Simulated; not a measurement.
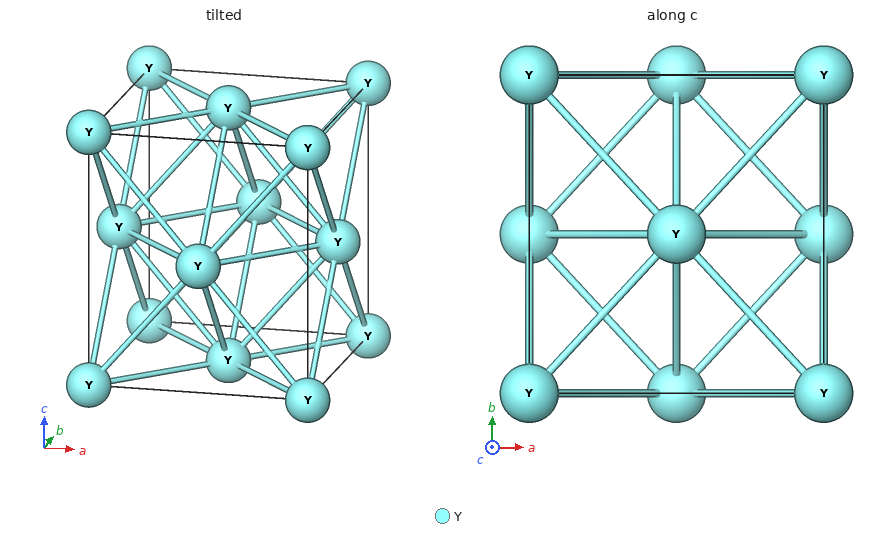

Ball-and-stick drawing of the structure, looking slightly off an axis and along the c axis. Atoms at the boundary of the conventional unit cell (the box) are drawn once for each face, edge or corner they touch.

The lattice constants are a = 4.597 Å, b = 4.970 Å, c = 5.343 Å, α = 90.00°, β = 90.00°, γ = 90.00°.

How many atoms belong to the cell?

Answer. 4 (yttrium), counting shared atoms by their share.

What kind of lattice is this?

Answer. Face-centred orthorhombic.

Does the bonding give isolated units, chains, sheets or a framework?

Answer. The bonds build a three-dimensional framework.

Origin of the cell: a structure as deposited in the Crystallography Open Database. The cell was then strained or its atoms displaced on purpose. The program was used for an electronic-structure calculation on it.

Time and hardware: the r2SCAN single point behind this took 31 s on one thread of Arm Neoverse V1, with a peak memory of 0.56 GiB. The host was shared with other jobs. The program was a development build.
